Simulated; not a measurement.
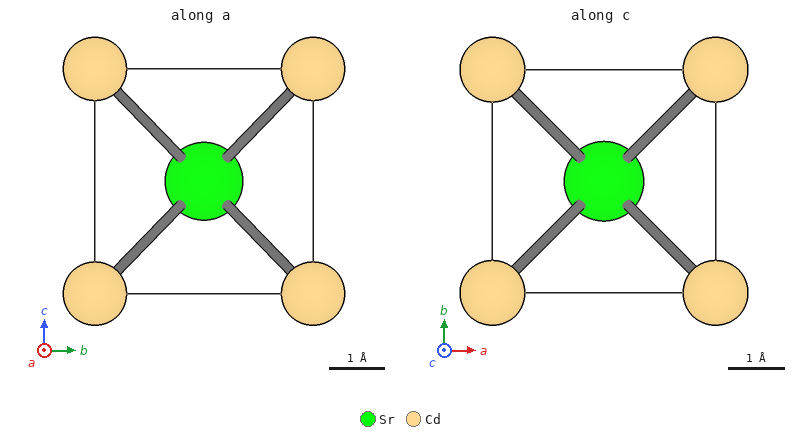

The figure gives a ball-and-stick picture of the atoms, viewed along the a axis and along the c axis. The frame is the simulation cell; atoms at its boundary are shown with their periodic copies.

The program read this input:
```yaml
crystal:
  lattice:
    - [4.003, 0.0, 0.0]
    - [0.0, 4.003, 0.0]
    - [0.0, 0.0, 4.12309]
  atoms:
    - { symbol: Sr, position: [0.5, 0.5, 0.5] }
    - { symbol: Cd, position: [0.0, 0.0, 0.0] }
basis:
  ecutwfc: 420
kpoints:
  mp_grid: { grid: [12, 12, 12] }
hamiltonian:
  xc: pbesol
scf:
  occupations: { method: gaussian, width: 0.15 }
output:
  forces: true
  stress: true
  eigenvalues: true
  write_density: true
  write_potential: true
  elf: true
  volumetric_format: npy
```
Run as:
```sh
dft run input.yaml --threads 1 --pin off --max-ram 2560MiB --backend cpu --events-out ev --progress --plain --runs-dir out
```

Calculation details: DFT PBEsol, scalar-relativistic, plane waves, PAW; E_cut = 420 eV, 12×12×12 k-mesh, Gaussian smearing of 0.15 eV, no spin polarisation.

Question: What does the calculation say: metal or gapped?

Answer: No gap: in this calculation bands cross the Fermi level.

Question: What is the pressure at this volume?

Answer: The computed pressure is -1.2 GPa (stretched: it would shrink).

Origin of the cell: a structure as deposited in the Crystallography Open Database. The cell was then strained or its atoms displaced on purpose. An electronic-structure calculation with the program was run on it.

Run time: the PBEsol single point behind this (2 atoms in its input) took 18 s (wall time) on one thread of Arm Neoverse V1, with a peak memory of 0.44 GiB. The host was shared with other jobs. The program was a development build.
